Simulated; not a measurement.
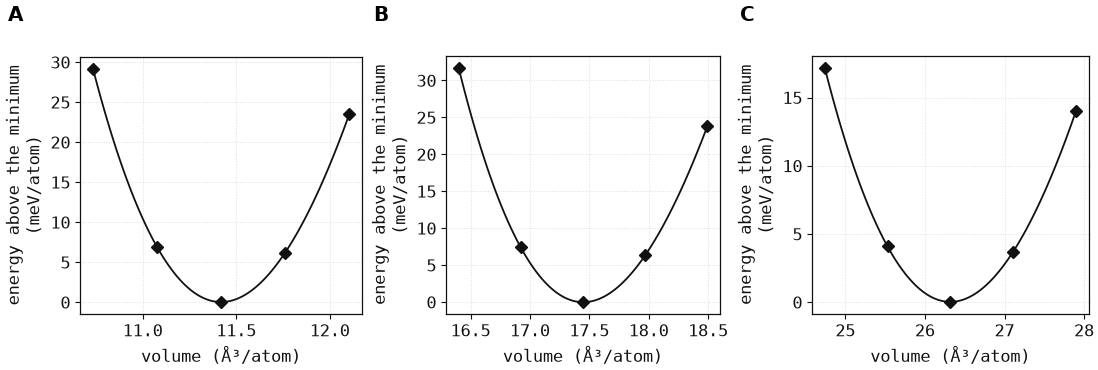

Each panel shows the energy above the minimum against volume for one of these solids: AgAu₃, I4/mmm (No. 139); Sr₃AsN, Pm-3m (No. 221); TiHgO₃, R-3c (No. 167).

Computed with an electronic-structure code: third-order Birch-Murnaghan fit to density functional energies at scaled volumes of the given relaxed cell, shape and atoms relaxed at each volume; energies count from the fitted minimum; plane waves with PAW datasets, Γ-centred k mesh. Level: r2SCAN, no spin polarisation.

Q: Match the panels to the solids.

A: A is TiHgO₃ (energy above the minimum from 0.0 meV/atom to 29.2 meV/atom, V0 11.42 Å³/atom, B0 203 GPa); B is AgAu₃ (energy above the minimum from 0.0 meV/atom to 31.7 meV/atom, V0 17.45 Å³/atom, B0 140 GPa); C is Sr₃AsN (energy above the minimum from 0.0 meV/atom to 17.2 meV/atom, V0 26.32 Å³/atom, B0 52.3 GPa).

For Sr₃AsN, limits of the calculation: a crossing between the sampled k points may be missed.

Timing: 15 of the runs behind this (inputs of 4 to 10 atoms) needed 4.7 s to 4.7 min of wall time each (median 23 s), on 1 to 2 threads (processor not recorded). The program was a development build.
